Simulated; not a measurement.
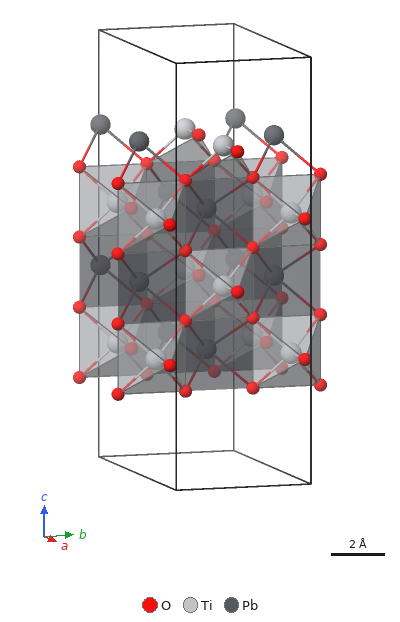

**Figure 1.** The structure as given in the input (polyhedral view of the 2 × 1 repeat of the cell, with the vacuum cut short, seen slightly off an axis; polyhedra are completed across the faces of the cell). An atom can appear more than once, as a periodic image.

**Single-point calculation of TiPbO3 (part 1 of 2)**

The run: single-point calculation of TiPbO3 (slab, 20 atoms in the cell). Method and program: DFT PBE, scalar-relativistic, plane waves, PAW, no spin polarisation.

The structure derives from an entry of the Crystallography Open Database. It belongs to a series of runs on one base structure; here: (1 1 0) slab cut from the bulk. Figures and captions count atoms from 1; the log counts them from 0 in places.

Log
```
Engine: dft, x86_64-unknown-linux-gnu
Pseudopotentials: kind: paw
Pseudopotential: O, paw, valence charge 6, recommended cutoff 420 eV (normal), O.paw
Pseudopotential: Ti, paw, valence charge 12, recommended cutoff 420 eV (normal), Ti.paw
Pseudopotential: Pb, paw, valence charge 14, recommended cutoff 420 eV (normal), Pb.paw
Functional definition: PBE
  parameter kappa = 0.804
  parameter beta = 0.06672455060314922
  exchange = pbe_x(kappa = kappa, mu = beta*pi^2/3)
  correlation = pbe_c(beta = beta)
Crystal: 20 atoms, lattice volume = 635.781 Å³
Basis set: ecut = 420 eV, 12317 PW (Γ), exchange–correlation on 64×80×360 points (8 copies of the dense FFT grid, shifted against one another)
Bands: 108, of which v1, the nominal top of the filled ones, is band 88 counted from 1 (87 counted from 0)
Symmetry: 2 space group operations
Space group: Pm (ITA 6), of the structure as read, at distance tolerance 8.6e-5 Å
k-points: 12 of 30 (time reversal used)
Non-local potential: O, projectors of the file, l = 0: 2, l = 1: 2, l = 2: 1
Non-local potential: Ti, projectors of the file, l = 0: 3, l = 1: 2, l = 2: 3, l = 3: 1
Non-local potential: Pb, projectors of the file, l = 0: 2, l = 1: 2, l = 2: 2, l = 3: 2
PAW form: soft (Blöchl's): semilocal exchange-correlation on the pseudo side does not see the compensation charge
PAW one-centre angular grid: O, 110 points (default); XC on 64 Gauss nodes
PAW one-centre angular grid: Ti, 590 points (default); XC on 64 Gauss nodes
PAW one-centre angular grid: Pb, 590 points (default); XC on 64 Gauss nodes
Initial density: superposition of atomic densities (neutral atoms: chi_scale 0, normalization atom), corrected by the library's trained network
Initial wavefunctions: pseudopotential atomic-orbital guess
Functional: x = pbe(κ = 0.804, μ = 0.2195149727645171), c = pbe(β = 0.06672455060314922)
SCF iter   1: F=—  HF=-64440.786335 eV  |F-HF|=—  |Δ(HF+E_count)|=         —  Δρ=8.67e-3  dr2=1.04e0  ethr=1.77e-3  p=0.744 e·Å  D=2.12e-1 V/Å  ΔV_dip=-5.19 eV  dr2_dipole=1.14e-1  V_vac-E_F(+/−)=3.36/8.55 eV  ⟨swp⟩=7.8  Hψ=6099  notcnv=0  defer=13
efield: sawtooth ramp at fractional position 0.9800 (placed from the atoms, in the widest stretch of the axis that holds none; the zero of the levels goes with the place), width 0.0400; the density the first Hamiltonian is built on has a dipole p = 0.744 e·Å; the dipole correction subtracts the counter field D = 2.12e-1 V/Å, which shifts the + side's vacuum level by -5.19 eV against the − side's; the planar-averaged density in the ramp window peaks in size at 2.6e-5 e/Å³
preconditioner: auto → LDOS  [insulator: Δε(μ)=0.061 eV  Ē_g=11.909 eV  σ=0.050 eV  W_gap=0.57  n_scr=116 (ndim 8)  ℏωp=17.7 eV  f_vac=0.506  D(μ)=11.18/eV (n_scr^D=64)  ε∞_Penn≈3.2  β→1.0]
SCF iter   2: F=—  HF=-64440.726339 eV  |F-HF|=—  |Δ(HF+E_count)|=   6.00e-2  Δρ=7.35e-3  dr2=1.10e0  ethr=5.93e-4  p=0.737 e·Å  D=2.10e-1 V/Å  ΔV_dip=-5.14 eV  dr2_dipole=4.91e-1  V_vac-E_F(+/−)=3.45/8.59 eV  ⟨swp⟩=3.0  Hψ=1874  notcnv=0  defer=156
SCF iter   3: F=—  HF=-64440.702615 eV  |F-HF|=—  |Δ(HF+E_count)|=   2.37e-2  Δρ=3.65e-3  dr2=1.96e-1  ethr=5.93e-4  p=0.735 e·Å  D=2.09e-1 V/Å  ΔV_dip=-5.13 eV  dr2_dipole=2.60e-2  V_vac-E_F(+/−)=3.45/8.57 eV  ⟨swp⟩=2.6  Hψ=1640  notcnv=0  defer=156
SCF iter   4: F=—  HF=-64440.698033 eV  |F-HF|=—  |Δ(HF+E_count)|=   4.58e-3  Δρ=2.81e-3  dr2=9.19e-2  ethr=1.12e-4  p=0.734 e·Å  D=2.09e-1 V/Å  ΔV_dip=-5.12 eV  dr2_dipole=5.13e-3  V_vac-E_F(+/−)=3.46/8.58 eV  ⟨swp⟩=2.0  Hψ=1732  notcnv=0  defer=156
SCF iter   5: F=—  HF=-64440.689428 eV  |F-HF|=—  |Δ(HF+E_count)|=   8.61e-3  Δρ=1.19e-3  dr2=1.84e-2  ethr=5.22e-5  p=0.733 e·Å  D=2.09e-1 V/Å  ΔV_dip=-5.11 eV  dr2_dipole=4.89e-4  V_vac-E_F(+/−)=3.47/8.58 eV  ⟨swp⟩=2.0  Hψ=1611  notcnv=0  defer=154
SCF iter   6: F=—  HF=-64440.690768 eV  |F-HF|=—  |Δ(HF+E_count)|=   1.34e-3  Δρ=1.01e-3  dr2=1.02e-2  ethr=1.04e-5  p=0.732 e·Å  D=2.08e-1 V/Å  ΔV_dip=-5.10 eV  dr2_dipole=6.87e-4  V_vac-E_F(+/−)=3.48/8.59 eV  ⟨swp⟩=2.0  Hψ=1618  notcnv=0  defer=154
SCF iter   7: F=—  HF=-64440.690455 eV  |F-HF|=—  |Δ(HF+E_count)|=   3.13e-4  Δρ=4.22e-4  dr2=2.33e-3  ethr=5.80e-6  p=0.732 e·Å  D=2.08e-1 V/Å  ΔV_dip=-5.10 eV  dr2_dipole=2.71e-4  V_vac-E_F(+/−)=3.49/8.59 eV  ⟨swp⟩=2.0  Hψ=1564  notcnv=0  defer=154
SCF iter   8: F=—  HF=-64440.690466 eV  |F-HF|=—  |Δ(HF+E_count)|=   1.17e-5  Δρ=2.32e-4  dr2=8.07e-4  ethr=1.32e-6  p=0.731 e·Å  D=2.08e-1 V/Å  ΔV_dip=-5.10 eV  dr2_dipole=1.48e-4  V_vac-E_F(+/−)=3.49/8.59 eV  ⟨swp⟩=2.0  Hψ=1599  notcnv=0  defer=154
SCF iter   9: F=—  HF=-64440.690601 eV  |F-HF|=—  |Δ(HF+E_count)|=   1.34e-4  Δρ=1.00e-4  dr2=1.34e-4  ethr=4.59e-7  p=0.731 e·Å  D=2.08e-1 V/Å  ΔV_dip=-5.10 eV  dr2_dipole=2.31e-5  V_vac-E_F(+/−)=3.49/8.59 eV  ⟨swp⟩=2.0  Hψ=1537  notcnv=0  defer=154
SCF iter  10: F=—  HF=-64440.690629 eV  |F-HF|=—  |Δ(HF+E_count)|=   2.83e-5  Δρ=7.55e-5  dr2=8.43e-5  ethr=7.59e-8  p=0.731 e·Å  D=2.08e-1 V/Å  ΔV_dip=-5.10 eV  dr2_dipole=3.37e-5  V_vac-E_F(+/−)=3.49/8.59 eV  ⟨swp⟩=2.0  Hψ=1992  notcnv=0  defer=154
SCF iter  11: F=—  HF=-64440.690400 eV  |F-HF|=—  |Δ(HF+E_count)|=   2.29e-4  Δρ=4.24e-5  dr2=3.75e-5  ethr=4.79e-8  p=0.731 e·Å  D=2.08e-1 V/Å  ΔV_dip=-5.10 eV  dr2_dipole=1.89e-5  V_vac-E_F(+/−)=3.49/8.59 eV  ⟨swp⟩=2.0  Hψ=2127  notcnv=0  defer=154
SCF iter  12: F=—  HF=-64440.690401 eV  |F-HF|=—  |Δ(HF+E_count)|=   9.83e-7  Δρ=2.22e-5  dr2=4.71e-6  ethr=2.13e-8  p=0.731 e·Å  D=2.08e-1 V/Å  ΔV_dip=-5.10 eV  dr2_dipole=1.95e-7  V_vac-E_F(+/−)=3.49/8.59 eV  ⟨swp⟩=2.0  Hψ=1533  notcnv=0  defer=154
SCF iter  13: F=—  HF=-64440.690402 eV  |F-HF|=—  |Δ(HF+E_count)|=   8.03e-7  Δρ=9.87e-6  dr2=1.06e-6  ethr=2.68e-9  p=0.731 e·Å  D=2.08e-1 V/Å  ΔV_dip=-5.10 eV  dr2_dipole=1.78e-7  V_vac-E_F(+/−)=3.49/8.59 eV  ⟨swp⟩=2.8  Hψ=1679  notcnv=0  defer=154
SCF iter  14: F=—  HF=-64440.690403 eV  |F-HF|=—  |Δ(HF+E_count)|=   1.42e-6  Δρ=4.25e-6  dr2=1.71e-7  ethr=6.02e-10  p=0.731 e·Å  D=2.08e-1 V/Å  ΔV_dip=-5.10 eV  dr2_dipole=5.57e-9  V_vac-E_F(+/−)=3.49/8.59 eV  ⟨swp⟩=2.8  Hψ=1797  notcnv=0  defer=154
SCF iter  15: F=-64440.690404 eV  HF=-64440.690404 eV  |F-HF|=8.33e-8  |Δ(HF+E_count)|=   2.22e-7  Δρ=2.38e-6  dr2=5.43e-8  ethr=5.68e-11  p=0.731 e·Å  D=2.08e-1 V/Å  ΔV_dip=-5.10 eV  dr2_dipole=3.44e-9  V_vac-E_F(+/−)=3.49/8.59 eV  ⟨swp⟩=20.2  Hψ=11407  notcnv=0
SCF 1 converged in 15 iterations: F = -64440.690404 eV  dr2 = 5.43e-8
  greatest PAW one-centre occupation: 0.999 electrons in one spin orbital (limit 2), on the Ti atom at site 7 (counted from 0), in its partial waves of l = 0
```

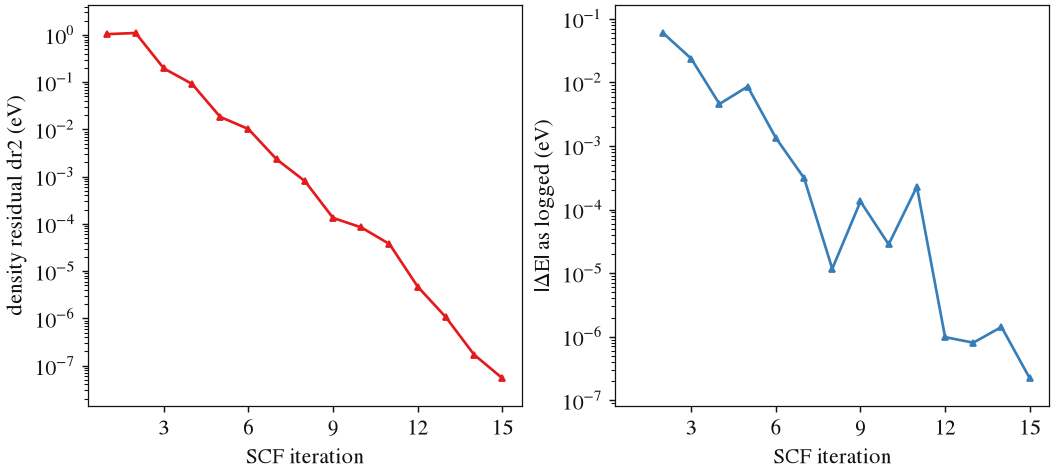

**Figure 2.** Convergence of the self-consistent field: density residual dr2 and size of the energy change against the SCF iteration. The residual falls almost steadily, with no more than small rises.

```
WARN: The output density's exchange-correlation potential varies sharply where the density is thin. Do not read a vacuum level from v_tot or v_xc, or from such a field of the output density. On a cell that repeats whose density bears no net charge and no dipole along the vacuum's axis use v_es (v_loc + v_h of the components); under efield.dipole_correction with no amplitude use v_es + v_field, which holds any external_charges[].barrier, or the levels of the report's work_function block, which leave it out; under a non-zero efield.amplitude the vacuum is tilted and has no level; on a cell that repeats and bears such a dipole with no correction it is tilted too, and efield.dipole_correction with no amplitude gives each side of its ramp a level where efield: is served; in a cell that repeats whose density bears a net charge (total_charge, or a fill off its count) it is curved and has none; of a slab under crystal.periodic whose density bears no net charge use v_es, which has a level on each side, short of where the two are joined; of another it falls or rises all the way out and has none; of a slab beside external_charges read slab_vacuum_level instead, which it has where they leave it neutral. The grid or the basis barely resolves most such structure, and the values can differ between equally converged runs; as a rule a tighter scf.convergence.dr2_threshold does not remove it. Where the density itself ripples (under the LDA too) a higher basis.ecutwfc lessens it. The files hold the spikes' plane waves up to the density's cutoff. Files: v_tot_of_output_density and the like, and their columns of v_z.tsv (output.write_potential); v_xc_of_output_density and the like, and their columns of v_comp_z.tsv (output.write_potential_components). Measured: with its Gaussian average of σ = 0.25 Å subtracted twice, the exchange-correlation potential is over 0.1 eV at 84 of the grid points where the equally averaged density (valence and model cores) is under 1e-3 e/Å³, and 0.241 eV at the most among them, at an averaged density of 5.3e-7 e/Å³. The input density's (outcome.potential() and, of a run that writes arrays, v_tot and v_xc) is over 0.1 eV, so measured, at 313 points of its own thin density, 0.180 eV at the most. See output.write_potential in the manual, Limitations
SCF converged after 15 iterations
Free energy (F): -64440.690404 eV
Harris-Foulkes:  -64440.690404 eV  (|F-HF|=8.33e-8)
Internal energy: -64440.675945 eV  (E = F + TS)
E sigma→0 (E₀):  -64440.683174 eV
Entropy (-TS):   -0.014458 eV (-0.723 meV/atom)
Fermi energy:    0.798104 eV
Dipole field:    D = 0.208020 V/Å  (p = 0.730887 e·Å, saw-weighted, corrected)
Work function:   Φ+ = 3.4907 eV   Φ− = 8.5877 eV
Levels:          The Fermi level and band energies are counted from a zero that moves with the ramp; work functions are not
--- Per-component energies (eV) ---
  E_band       = -2472.785848
  E_kinetic    = 4315.606358
  E_local      = -150275.388549  (includes V_loc(G=0)·N_el)
  E_nonlocal   = 1995.906653
  E_hartree    = 73031.332694
  E_xc         = -2154.810662
  E_vxc        = -2141.032073  (∫ρ·V_xc dr)
  E_paw        = -47689.510817  (= ΣΔE_a)
  E_vpaw       = -2419.423958  (= ΣTr[D̂ρ^β])
  E_aug_tail   = 0.029657  (compensation charges beyond the density's cutoff)
  E_efield     = 0.076019  (sawtooth field / dipole correction)
  E_vefield    = -11.142767  (∫n·V_field dr)
  E_ewald      = 56336.082701
  E_smearing   = -0.014458  (= −TS)
  E_closure    = 0.000000  (closes the sum)
  Σ components = -64440.690404   (vs F -64440.690404, Δ=0.00e0)
--- Forces (eV/Å), atoms counted from 1 ---
  atom   1  O     -0.13140141     0.80511755     1.32451697
  atom   2  O     -0.13140141    -0.80511755     1.32451697
  atom   3  Ti    -0.51491690     0.00000000    -2.83177523
  atom   4  Pb     0.72246776     0.00000000    -1.94276026
  atom   5  O      0.60243299     0.00000000     0.86052629
  atom   6  O     -0.16765863     0.63811772     1.35204090
  atom   7  O     -0.16765863    -0.63811772     1.35204090
  atom   8  Ti    -0.22798409     0.00000000    -1.73172671
  atom   9  Pb    -0.08231120     0.00000000    -1.17896076
  atom  10  O      0.22187874     0.00000000     0.38798344
  atom  11  O      0.03276058     0.29546627     1.12685680
  atom  12  O      0.03276058    -0.29546627     1.12685680
  atom  13  Ti    -0.05944337     0.00000000    -1.78270294
  atom  14  Pb    -0.15912846     0.00000000    -1.03675463
  atom  15  O      0.12020693     0.00000000     0.51497714
  atom  16  O     -0.00139497     0.57369126     1.64124826
  atom  17  O     -0.00139497    -0.57369126     1.64124826
  atom  18  Ti     0.28926962     0.00000000    -2.93510080
  atom  19  Pb     0.04670166     0.00000000     0.14493533
  atom  20  O     -0.42391868     0.00000000     0.64196289
  max |Σ_I F_I| component: 1.34e-4 eV/Å
--- Band table (eV; the first three rows and the last of 12) ---
  k-point 0: bands = ["-57.5750", "-57.0553", "-56.2207", "-54.8877", "-34.0297", "-33.8439", "-33.8268", "-33.5047", "-33.3247", "-33.3173", "-32.6726", "-32.4832", "-32.4798", "-31.3460", "-31.1705", "-31.1535", "-18.5343", "-18.0226", "-17.6861", "-17.5482", "-17.1263", "-17.0786", "-16.6661", "-16.6565", "-16.6142", "-16.5760", "-16.5260", "-16.5123", "-16.3164", "-16.2153", "-15.9735", "-15.9030", "-15.8898", "-15.8243", "-15.8097", "-15.3373", "-15.0942", "-15.0410", "-15.0037", "-14.9781", "-14.9538", "-14.8753", "-14.8533", "-14.4729", "-14.3369", "-14.3191", "-14.1650", "-13.8829", "-7.9986", "-7.4658", "-6.6575", "-5.6845", "-5.1206", "-4.6472", "-4.3203", "-4.0269", "-4.0116", "-4.0090", "-3.7647", "-3.5633", "-3.4785", "-3.4397", "-3.3607", "-3.2782", "-3.1439", "-3.0339", "-2.8769", "-2.6897", "-2.5513", "-2.3177", "-2.2333", "-2.1842", "-2.0783", "-2.0134", "-1.7323", "-1.5836", "-1.4236", "-1.4095", "-1.1165", "-1.0270", "-0.6354", "-0.5766", "-0.4747", "0.0108", "0.2319", "0.2461", "0.5193", "0.8453", "1.1193", "1.1803", "1.2753", "2.0555", "2.1537", "2.2592", "2.3470", "3.0310", "3.1616", "3.1700", "3.4101", "3.5705", "3.7522", "4.0622", "4.0846", "4.1075", "4.3396", "4.4281", "4.6203", "4.8139"]
```

Cost: the PBE single point behind this (20 atoms in its input) took 27 s (wall time) on 4 threads of Intel Xeon Platinum 8488C (Sapphire Rapids), with a peak memory of 2 GiB. Launch command: `dft run input.yaml --threads 4 --pin off --max-ram 9216MiB --backend cpu --events-out ev --progress --plain --runs-dir out`. The host was shared, and the program was a development build.
